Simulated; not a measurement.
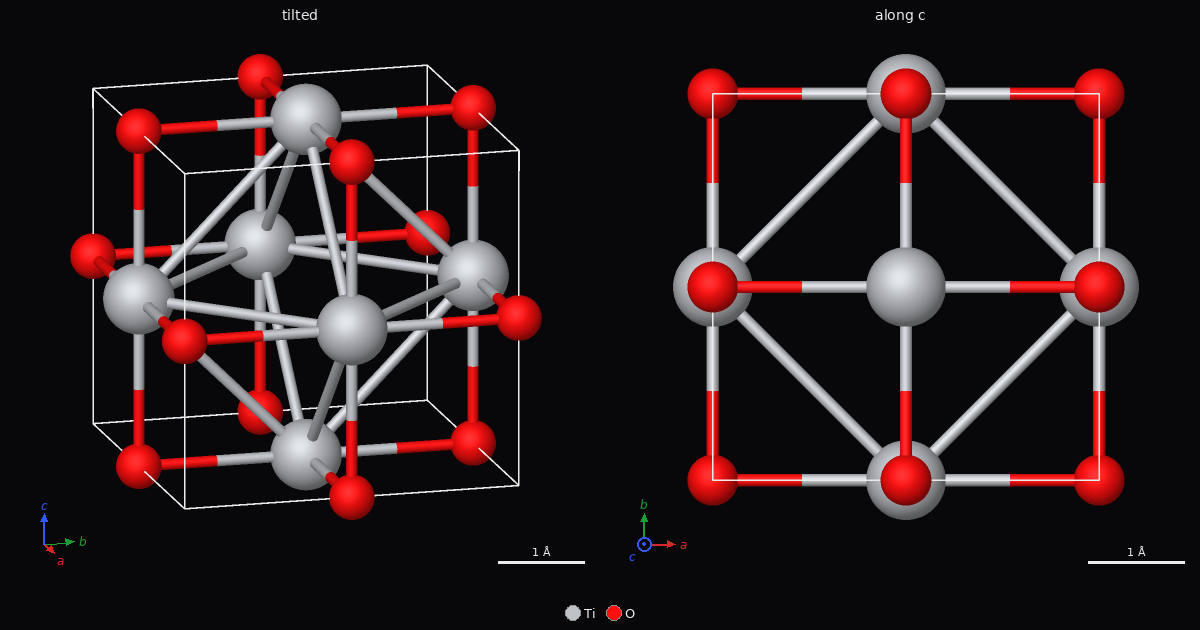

An orthographic ball-and-stick view of the structure, slightly off an axis and along the c axis. The edges of the conventional unit cell are marked. Cell: a = 4.03 Å, b = 4.03 Å, c = 4.03 Å, α = 90.00°, β = 90.00°, γ = 90.00°.

The cell started as a structure listed in the Materials Project. Earlier steps of the study may have refined or changed the cell and positions. It went into a calculation with the program.

> Summary of the structure:

It has the composition TiO. It is primitive cubic, space group Pm-3m (No. 221). Cell content 3 Ti, 3 O; Z = 3. The coordination shell of Ti holds eight Ti and four O (about 2.9 Å to Ti, 2.0 Å to O). O bonds to four Ti in a square planar arrangement at about 2.0 Å. The bonds build a three-dimensional framework.

Setup: DFT PBEsol, scalar-relativistic, plane waves, PAW; an energy cutoff of 420 eV, k-points on a 10×10×10 grid, Gaussian smearing of 0.1 eV, no spin polarisation.

> What does the calculation say: metal or gapped?

No gap: in this calculation bands cross the Fermi level.

> What are the atomic charges by Bader's partition?

Ti +1.28 e; O -1.28 e.

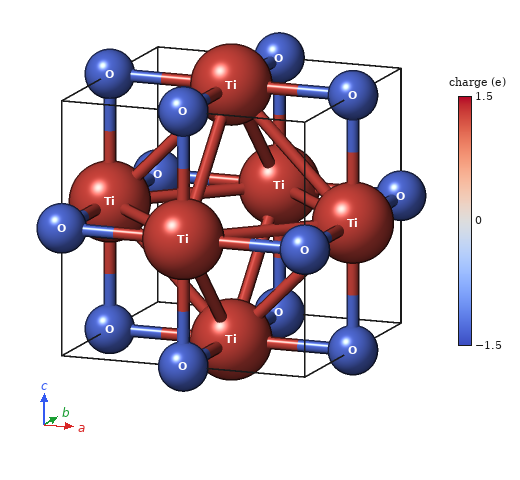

The atoms coloured by those charges. The run's cell of 6 atoms is drawn.

> Does this geometry sit at a stationary point of the energy?

Yes. All forces vanish to within 0.01 eV/Å. The pressure is 0.0 GPa, close to zero.

A run of the calculation behind this (6 atoms in its input, 3 SCF iterations) took 37 s (wall time) on one thread of Intel Xeon 6975P-C (Granite Rapids), with a peak memory of 0.48 GiB. Command: `dft run input.yaml --threads 1 --pin off --max-ram 2560MiB --backend cpu --events-out ev --progress --plain --runs-dir out`. The host was shared, and the program was a development build.
